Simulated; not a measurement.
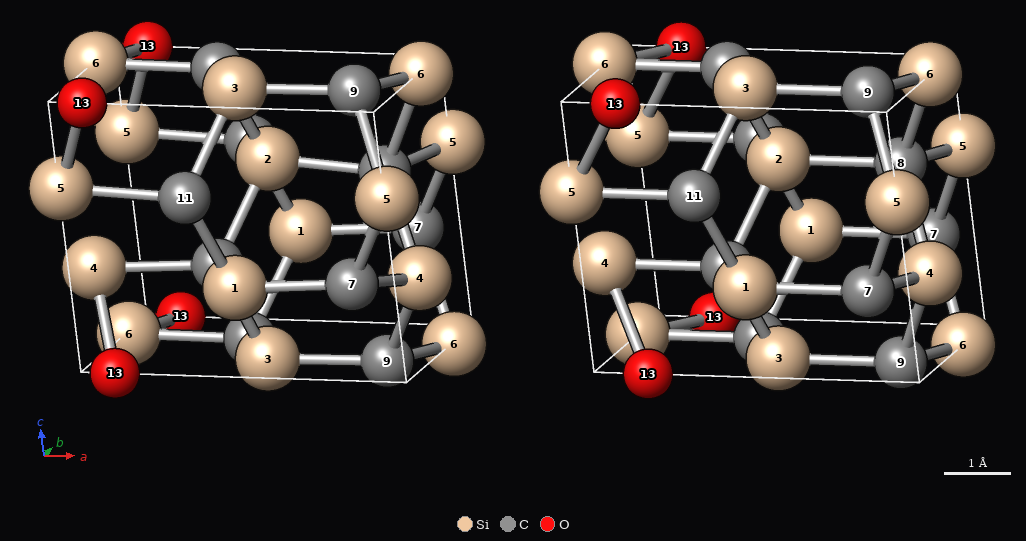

Two geometries of a defect cell of composition Si6C6O, drawn at one scale. One is the start of a relaxation, the other its converged end. Style: ball-and-stick. Shown: the cell of the calculation, slightly off an axis.

Computed with an electronic-structure code, DFT PBE, scalar-relativistic, plane waves, PAW. (plane-wave cutoff 420 eV; k-point mesh 2 × 2 × 2; occupations gaussian; smearing width 0.01 eV; no spin polarisation; atoms relaxed in a fixed cell; force threshold 0.025 eV/Å; at most 45 steps)

Q: Which one is relaxed?

A: The left one is the relaxed one. Case: O interstitial, charge +0, atoms relaxed at the host's cell. The atom that moves furthest is the O atom (0.32 Å along −a). By element the largest moves are O 0.32 Å, C 0.14 Å, Si 0.09 Å. The lattice vectors keep their values. Near-neighbour distances that change, for instance: O–Si 1.976 → 1.778 Å, C–Si 1.907 → 1.841 Å, C–Si 1.893 → 1.958 Å, C–Si 1.893 → 1.863 Å. Among the angles between lasting bonds that change: C–Si–O 64.6° → 77.6°, Si–C–Si 109.5° → 98.3°, Si–O–Si 102.9° → 112.9°. Over 5 geometry steps the energy falls by 1.098 eV per cell of the calculation. Largest force component: 2.4 eV/Å at the start, 0.016 eV/Å at the end. Cost: 2.7 s on 4 threads of Arm Neoverse V2, on a shared host, peak memory 0.39 GiB.

Limits of the set-up: the k-point mesh is coarse for a cell with partly filled bands; the periodic images lie only 5.1 Å apart, so the values are limited by the cell's size.
